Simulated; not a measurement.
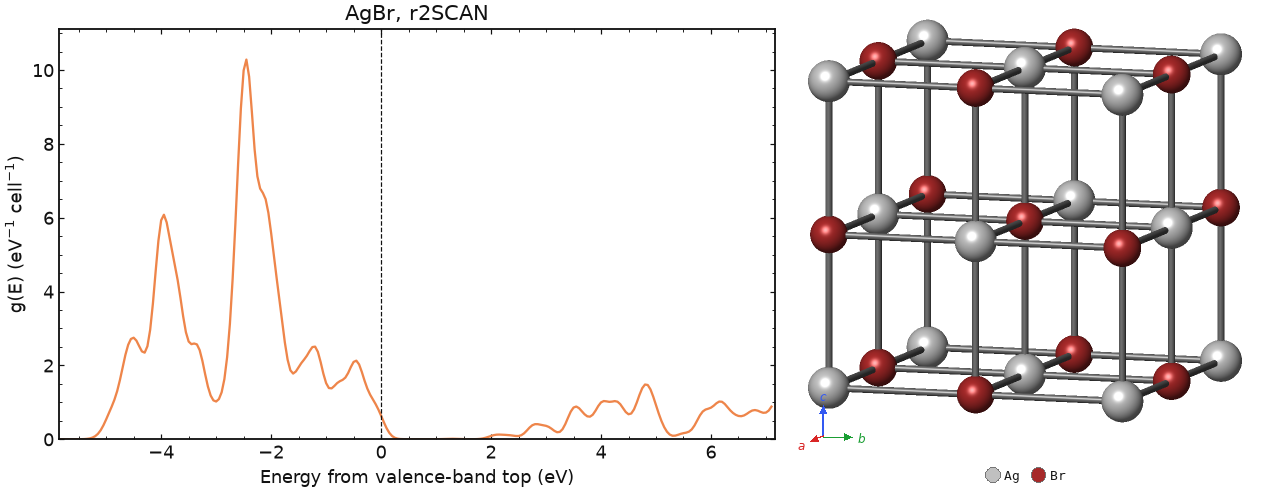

Write a caption that states what the plot shows.

Density of states of AgBr, space group Fm-3m, 2 atoms in the cell, beside the structure. Method: DFT, r2SCAN, plane waves, PAW, no spin polarisation, 8×8×8 k mesh, 500 eV cutoff. Energies are counted from the top of the valence band. The curve is built from the levels of the k mesh with Gaussians 0.3 eV wide, which also blur the band edges.

There is a gap; over the k points computed it is 1.29 eV (indirect; the smallest direct gap is 3.20 eV). The upper group of valence states starts about 5.1 eV under the valence-band top, with a gap beneath it; it holds about 16 electrons a cell. Within the window shown, the tallest peak of the filled states lies 2.4 eV under the valence-band top, at about 10 states per eV and cell.

The r2SCAN single point behind this (2 atoms in its input) needed 1.6 s of wall time on 2 threads of Intel Xeon 6975P-C (Granite Rapids). The host was shared, so the time is rough. The program was a development build.
